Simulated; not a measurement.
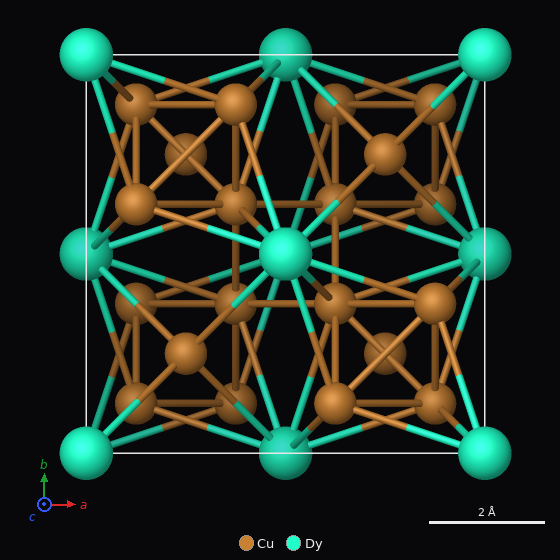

The crystal in a ball-and-stick representation, seen along the c axis. The conventional unit cell is outlined; an atom on or near a face, edge or corner is repeated at each equivalent position.

Size of the cell: a = 6.962 Å, b = 6.962 Å, c = 6.962 Å, α = 90.00°, β = 90.00°, γ = 90.00°.

The composition is DyCu5.

Question: Which Bravais lattice does it have?

Answer: Face-centred cubic.

Question: How do the bonded atoms link up through the crystal?

Answer: The bonds build a three-dimensional framework.

Provenance: a structure as deposited in the Crystallography Open Database, scaled to 97.2 % of the listed volume; not relaxed. A calculation with the program used it as input.

Time and hardware: the run behind this (6 atoms in its input) needed 65 s of wall time on 2 threads of AMD EPYC 9R45 (Zen 5), with a peak memory of 1 GiB. The host was shared with other jobs. The program was a development build.
